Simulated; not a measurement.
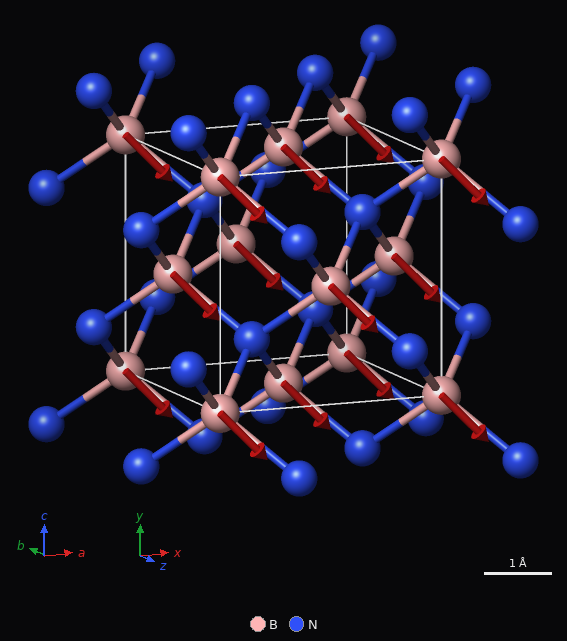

Crystalline BN (F-43m): the whole B sublattice is shifted rigidly, along Cartesian [1 -1 0], all else fixed. The picture shows the reference cell. The red arrows give the direction of positive displacement. Style: ball-and-stick. Shown: the conventional cell (4 times the calculation's cell), slightly off an axis. Lengths and directions refer to the drawn axes.

These are results of DFT r2SCAN, scalar-relativistic, plane waves, PAW, not measurements. Settings: plane-wave cutoff 500 eV; k-point mesh 12 × 12 × 12; occupations gaussian; smearing width 0.05 eV; no spin polarisation. Energies (free energies at the smearing named) are counted from the cell as listed in its source, which wasn't relaxed.

```
CELL_PARAMETERS angstrom
0.00000 1.81300 1.81300
1.81300 0.00000 1.81300
1.81300 1.81300 0.00000
ATOMIC_POSITIONS crystal
B 0.00000 0.00000 0.00000
N 0.75000 0.75000 0.75000
```

Question: Predict the energy profile (the displacement: −0.1000, −0.0750, −0.0500, −0.0250, 0.0000, 0.0125, 0.0250, 0.0375, 0.0500, 0.0625, 0.0750, 0.0875, 0.1000 Å).

Answer:
```tsv
displacement (Å)	ΔE (meV/cell)
−0.1000	118.0
−0.0750	66.4
−0.0500	29.5
−0.0250	7.4
0.0000	0.0
0.0125	1.8
0.0250	7.4
0.0375	16.6
0.0500	29.5
0.0625	46.1
0.0750	66.4
0.0875	90.4
0.1000	118.0
```

Points that are alike by symmetry were computed once.

The lowest computed point lies at the displacement 0.00 Å (0.0 meV/cell). At the ends of the scan the energy is 118.0 meV/cell (−0.10 Å) and 118.0 meV/cell (0.10 Å). A fit over the points gives a curvature at zero of about 24 eV/Å² per cell. The well is symmetric. At the highest point the shortest interatomic distance is 1.49 Å, against 1.57 Å in the reference. The distortion takes the space group from F-43m to Cm.

Cost: 9 of the runs behind this (r2SCAN single point; inputs of 2 atoms) took 7.2 to 27 s of wall time each (median 19 s), on one thread of AMD EPYC (Zen 3) or Intel Xeon at 2.5 GHz (Skylake/Cascade Lake). Launch command: `dft run input.yaml --threads 1 --pin off --max-ram 2560MiB --backend cpu --events-out ev --progress --plain --runs-dir out`. The hosts were shared, and the program was a development build.
